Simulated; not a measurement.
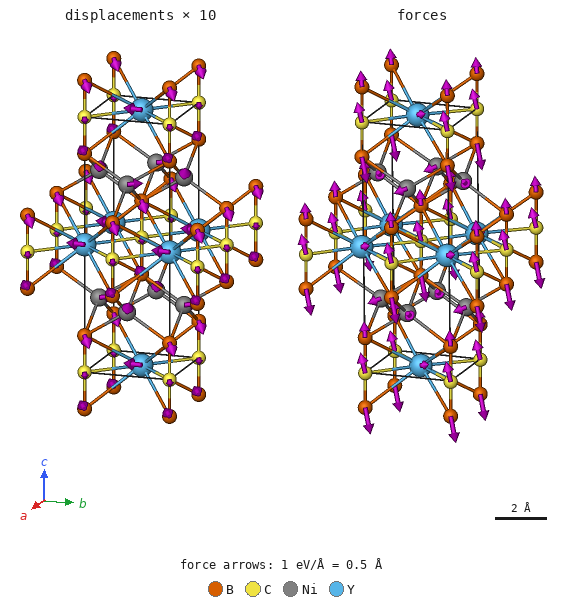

Left: crystalline YNi2B2C (built on the YNi2B2C-type type), with purple arrows for the displacements applied to it (without the part that the change of the cell carries along). Right: the displaced structure with the computed forces. Besides, the cell is strained by +1.2 % in a general direction near [2 −3 1], +0.6 % roughly along [3 1 0], −2.5 % along [0 1 1] (volume −0.8 %). The picture is a ball-and-stick view of the conventional cell (2 times the calculation's cell), seen slightly off an axis. Lengths and directions refer to the drawn axes.

Theory: DFT PBE, scalar-relativistic, plane waves, PAW. (plane-wave cutoff 420 eV; k-point mesh 12 × 12 × 12; occupations gaussian; smearing width 0.05 eV; collinear spin)

> Describe the distortion and the response.

Atoms are displaced by up to 0.08 Å (root mean square over those that move 0.07 Å) relative to the cell: C 0.03 Å along −c, Y 0.08 Å roughly along −b. No relaxation follows. Some distances before and after: B–Y 2.917 → 2.808 to 2.980 Å, B–Ni 2.089 → 1.991 to 2.199 Å, B–C 1.496 → 1.417 to 1.458 Å, C–Y 2.505 → 2.444 to 2.584 Å. The space group (tolerance 0.01 Å) goes from I4/mmm (No. 139) to P1 (No. 1). It costs 46.0 meV per atom. Pressure: 0.0 GPa before, 4.9 GPa after. The principal stresses (compression positive) are 15.2 GPa along [1 1 2], 0.1 GPa roughly along [3 −1 0], −0.7 GPa roughly along b. The largest force is 2.2 eV/Å, on a B atom. The forces mostly point back along the displacements (cosine −0.73). Both are metals.

Wall time of the runs with 6 atoms in the input: PBE cell relaxation, 42 s; PBE single point, 2 min. They ran on 4 threads of Intel Xeon Platinum 8488C (Sapphire Rapids). Launch command: `dft run input.yaml --threads 4 --pin off --max-ram 7168MiB --backend cpu --events-out ev --progress --plain --runs-dir out`. This isn't a like-for-like benchmark. The hosts were shared, and the program was a development build.
